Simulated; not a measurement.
**La2O3: density, localisation and related maps**

```
La O
1.0
    14.77041    0.00000   -0.01760
     0.00000    3.80383    0.00000
    -1.66160    0.00000    9.07427
La O
12 18
Direct
  0.30864 0.00000 0.86082
  0.80864 0.50000 0.86082
  0.13360 0.50000 0.49425
  0.63360 0.00000 0.49425
  0.19136 0.50000 0.13918
  0.69136 0.00000 0.13918
  0.03264 0.00000 0.81228
  0.53264 0.50000 0.81228
  0.36640 0.00000 0.50575
  0.86640 0.50000 0.50575
  0.46736 0.50000 0.18772
  0.96736 0.00000 0.18772
  0.19640 0.00000 0.63158
  0.69640 0.50000 0.63158
  0.12930 0.00000 0.28910
  0.62930 0.50000 0.28910
  0.02452 0.50000 0.65654
  0.52452 0.00000 0.65654
  0.17568 0.00000 0.97623
  0.67568 0.50000 0.97623
  0.32432 0.50000 0.02377
  0.82432 0.00000 0.02377
  0.30360 0.50000 0.36842
  0.80360 0.00000 0.36842
  0.47548 0.00000 0.34346
  0.97548 0.50000 0.34346
  0.37070 0.50000 0.71090
  0.87070 0.00000 0.71090
  0.00000 0.50000 0.00000
  0.50000 0.00000 0.00000
```

Space group C2/m; a cell that goes back to a database of computed crystals (as listed there, or changed since), not necessarily the ambient phase; started from the database structure prototype, which need not be the ambient phase.

These are results of an electronic-structure code, DFT, PBE, plane waves, PAW, not measurements.

The density is the valence pseudo-density of a PAW calculation; it isn't the true density close to the nuclei.

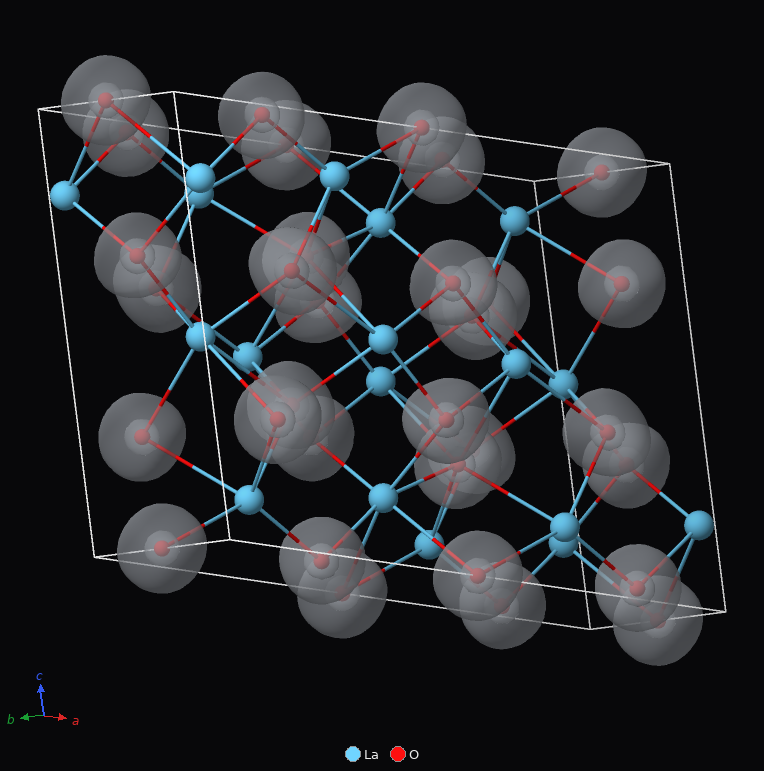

Figure 1. Isosurface of the ELF at 0.7 (grey), seen at an oblique angle. Core shells and regions of very low density are left out. Sticks mark near contacts.

Identify the bonds, lone pairs and shells in this picture.

The surface consists of 18 regions wrapped around O (the valence shell of each), counted in one cell of 30 atoms. Any copies at cell faces, edges or corners count once. Along the contacts the grid gives the following. La–O (2.36 Å): the ELF is about 0.25 at the midpoint; a largely ionic contact. La–O (2.41 Å): the ELF is about 0.25 at the midpoint (a largely ionic contact).

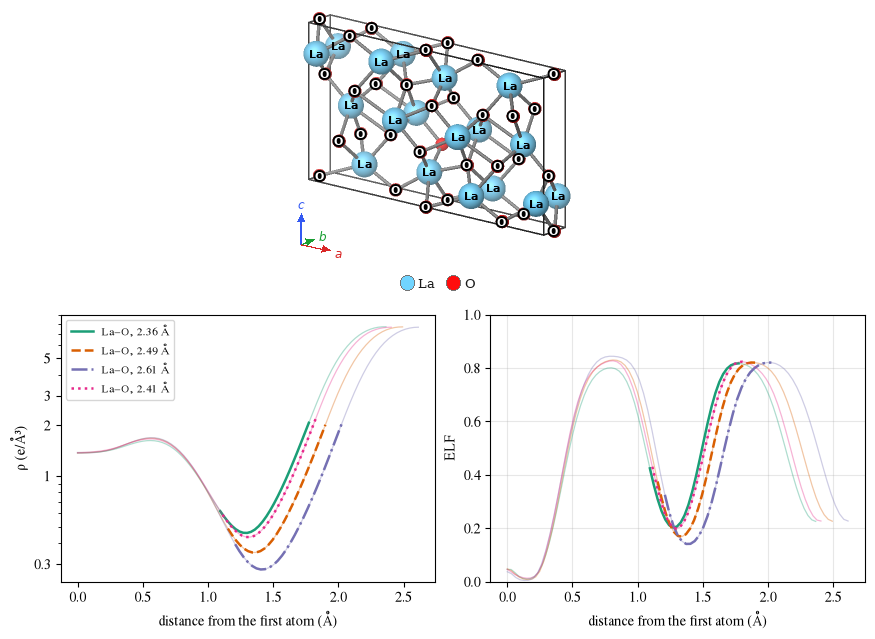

Figure 2. Valence electron density and ELF along straight lines between neighbouring atoms. Thin, pale parts lie inside the atomic spheres. The structure is drawn too.

What can be read from the curves?

La–O (2.36 Å): ρ is about 0.51 e/Å³ halfway; the ELF is about 0.25 at the midpoint: a largely ionic contact.
La–O (2.49 Å): ρ is about 0.39 e/Å³ halfway; the ELF is about 0.20 at the midpoint: a largely ionic contact.
La–O (2.61 Å): ρ is about 0.31 e/Å³ halfway; the ELF is about 0.15 at the midpoint (a largely ionic contact).
La–O (2.41 Å): ρ at the midpoint is about 0.48 e/Å³; the ELF is about 0.25 at the midpoint; a closed-shell, largely ionic contact.

Metal or insulator at this level of theory?

It is gapped, with a Kohn–Sham gap of 3.5 eV on the k-point mesh, an upper bound to the gap of this method.

The PBE relaxation behind this (15 atoms in its input) took 49 s on one NVIDIA H100 GPU, with 2 threads of AMD EPYC 7R13 (Zen 3). The host was shared, and the program was a development build.
